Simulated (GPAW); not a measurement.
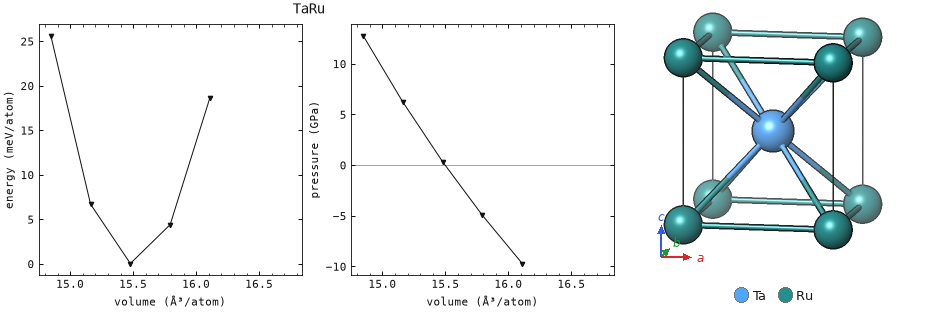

The picture above shows the energy and pressure against volume for TaRu, space group P4/mmm (No. 123). The conventional cell is drawn beside the plot.

Cell as given: a = 3.053 Å, b = 3.053 Å, c = 3.389 Å, α = 90.00°, β = 90.00°, γ = 90.00°; 2 atoms.

Computed with GPAW 26.7.0: PAW DFT in plane waves, on a grid or in atomic orbitals, no spin polarisation; energies at scaled volumes of the given cell, shape and fractions fixed, counted from the fit's minimum, third-order Birch-Murnaghan fit. Level: PBEsol.

```
         setting                                                value
          k mesh                                                9×9×8
     occupations                                          Fermi–Dirac
  smearing width                                              0.05 eV
      potentials  PAW data sets made by gpaw setup for the functional
     wave cutoff                                               600 eV
program settings                                             basis pw
```

The points at volume 16.43 Å³/atom and 16.74 Å³/atom are left out of the plot. What values does the calculation give there?

| volume (Å³/atom) | energy (meV/atom) | pressure (GPa) |
| --- | --- | --- |
| 16.43 | 41.84 | −13.98 |
| 16.74 | 72.99 | −17.81 |

Limits of the calculation: the atomic fractions, and in a volume scan the shape, are frozen while scaling, which makes layered, chain and framework solids too stiff.

The PBEsol equation of state behind this (2 atoms in its input) took 4.1 min on one thread of Arm Neoverse V2. The host was shared with other jobs.
